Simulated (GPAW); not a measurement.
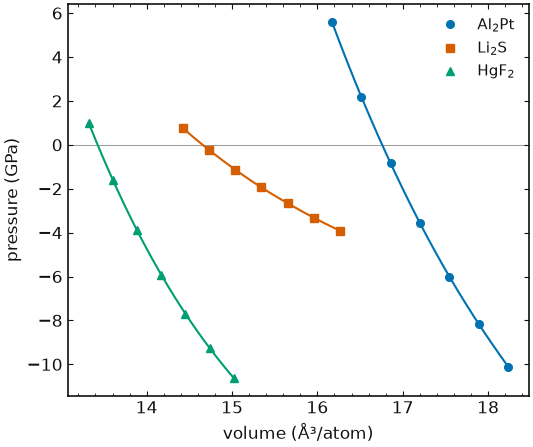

Plotted: pressure against volume, with one curve for each compound, for Al₂Pt, HgF₂ and Li₂S (all in space group Fm-3m (No. 225)).

Method: PAW DFT in plane waves, on a grid or in atomic orbitals, no spin polarisation; energies at scaled volumes of the given cell, shape and fractions fixed, counted from the fit's minimum, third-order Birch-Murnaghan fit (GPAW 26.7.0). Level: LDA.

k mesh 8×8×8; occupations Fermi–Dirac; smearing width 0.05 eV; potentials GPAW PAW data sets (gpaw data 1.2.1).

Settings that differ: Al2Pt: wave cutoff 600 eV; Li2S: wave cutoff 800 eV; HgF2: wave cutoff 800 eV.

### Order the curves by fitted equilibrium volume, smallest first.

HgF₂ 13.608, Li₂S 14.664, Al₂Pt 16.761 Å³/atom.

### Order the curves by fitted bulk modulus, smallest first.

Li₂S 46.1, HgF₂ 119.4, Al₂Pt 144.7 GPa.

Limits of the calculation: spin-orbit coupling left out, heavy elements (Al2Pt, HgF2).

Run times: 3 timed runs behind this (LDA equation of state; inputs of 3 atoms) took 1.8 to 2.9 min of wall time each, on one thread of various Arm Neoverse and Intel Xeon processors. The hosts were shared with other jobs.
